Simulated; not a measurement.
Geometry relaxation of Ge

The run: geometry relaxation of Ge (2 atoms in the cell). Method and program: DFT, PBE, plane waves, PAW.

The structure derives from a Materials Project entry.

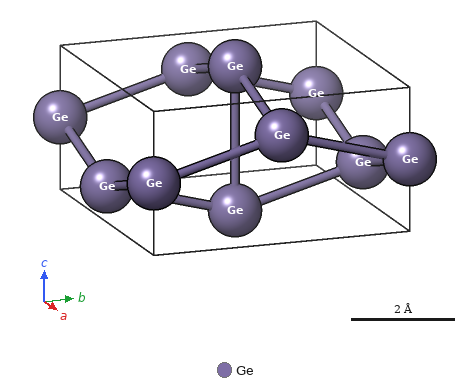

The starting structure (ball-and-stick view of the cell 2 times as large as that of the calculation, set on its symmetry axes, seen slightly off an axis). Near neighbours in the crystal (not all of them lie inside the picture): Ge has 6 Ge at 2.75 to 2.90 Å.

### Input file
```yaml
crystal:
  lattice:
    - [-2.654360453, 2.654360453, 1.4511549493]
    - [2.654360453, -2.654360453, 1.4511549493]
    - [2.654360453, 2.654360453, -1.4511549493]
  atoms:
    - { symbol: Ge, position: [0.25, 0.75, 0.5] }
    - { symbol: Ge, position: [0.5, 0.5, 0.0] }
basis:
  ecutwfc: 420
kpoints:
  mp_grid: { grid: [0, 16, 16] }
hamiltonian:
  xc: pbe
scf:
  occupations: { method: gaussian, width: 0.1 }
  max_iter: 75
output:
  forces: true
  eigenvalues: true
  stress: true
relax:
  adjacent_minimum: "off"
  f_tol: 0.01
  max_steps: 30
  cell: { stress_tol: 0.1, fix: [volume] }
```

Run on 1 thread of AMD EPYC (Zen 5), 64 GiB of memory available, shared host.

Run as:
```bash
dft run input.yaml --threads 1 --pin off --max-ram 2560MiB --backend cpu --events-out ev --progress --plain --runs-dir out
```

### Log
```
Error: invalid value for `kpoints.mp_grid.grid`: each dimension must be in 1..=255
```

### Outcome

```csv
quantity,value
outcome,refused by the program
space group (tolerance 0.01 Å),I4₁/amd (141)
```

### Diagnosis

This input holds a deliberate fault: a mesh with a zero or a mesh and a spacing (`kpoints.mp_grid.grid`). The program refused the input: “invalid value for `kpoints.mp_grid.grid`: each dimension must be in 1..=255”

Timing: the run behind this (2 atoms in its input) lasted 0.03 s of wall time on one thread of AMD EPYC 9R45 (Zen 5). The machine was shared, so the time is rough. The program was a development build.
